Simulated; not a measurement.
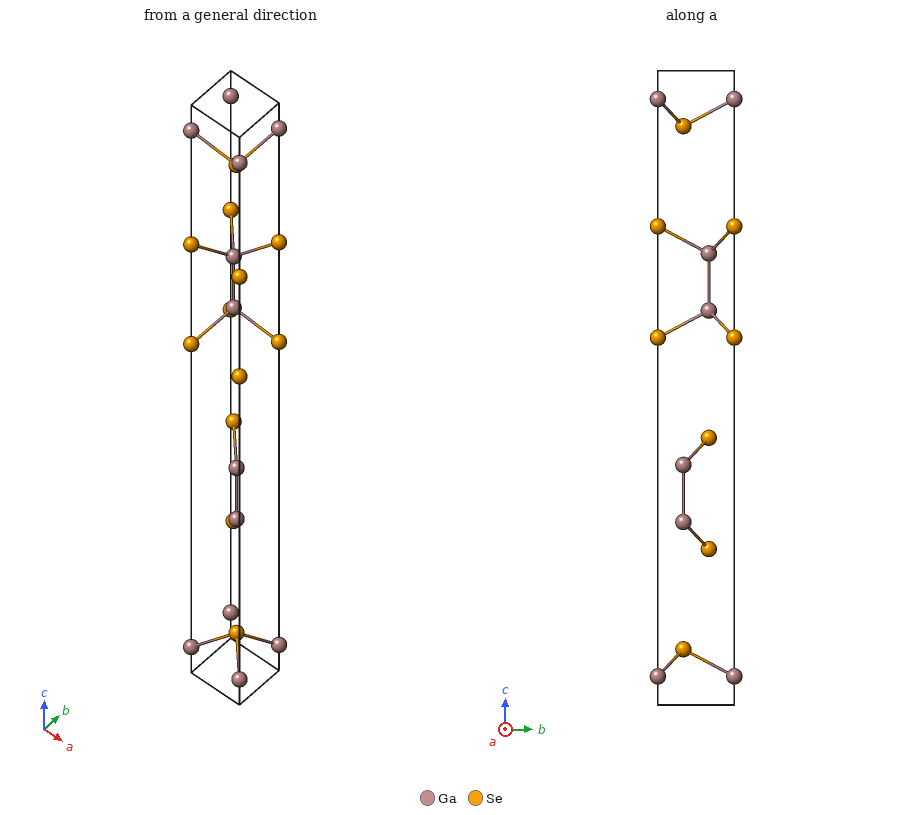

The crystal in a ball-and-stick representation, seen from a general direction and along the a axis. The parallelepiped is the conventional unit cell.

Question: Count the atoms and give the formula.

Answer: GaSe. The cell holds 6 Ga, 6 Se, counting shared atoms by their share.

Question: Which Bravais lattice does it have?

Answer: Rhombohedral (trigonal R) lattice; the crystal system is trigonal.

Question: What is the Hermann-Mauguin symbol of the space group?

Answer: R3m (No. 160), with Ga on 3a, Ga on 3a, Se on 3a and Se on 3a.

Question: What is the coordination of Ga?

Answer: Each Ga has three Se and one Ga in a distorted tetrahedral arrangement.

Question: What does the coordination shell of Se look like?

Answer: Three Ga in a trigonal pyramidal arrangement.

Question: What extended units do the bonds make?

Answer: The contacts within bonding distance build GaSe layers parallel to (001).

Origin of the cell: a structure listed in the Materials Project. Earlier steps of the study may have refined or changed the cell and positions. It was set up as input for a calculation with the program.

The PBE elastic-constant run behind this (4 atoms in its input) was stopped at its time limit after 17 min of wall time on 2 threads of Intel Xeon at 2.7 GHz, with a peak memory of 2.9 GiB. The host was shared, so the time is rough. The program was a development build.
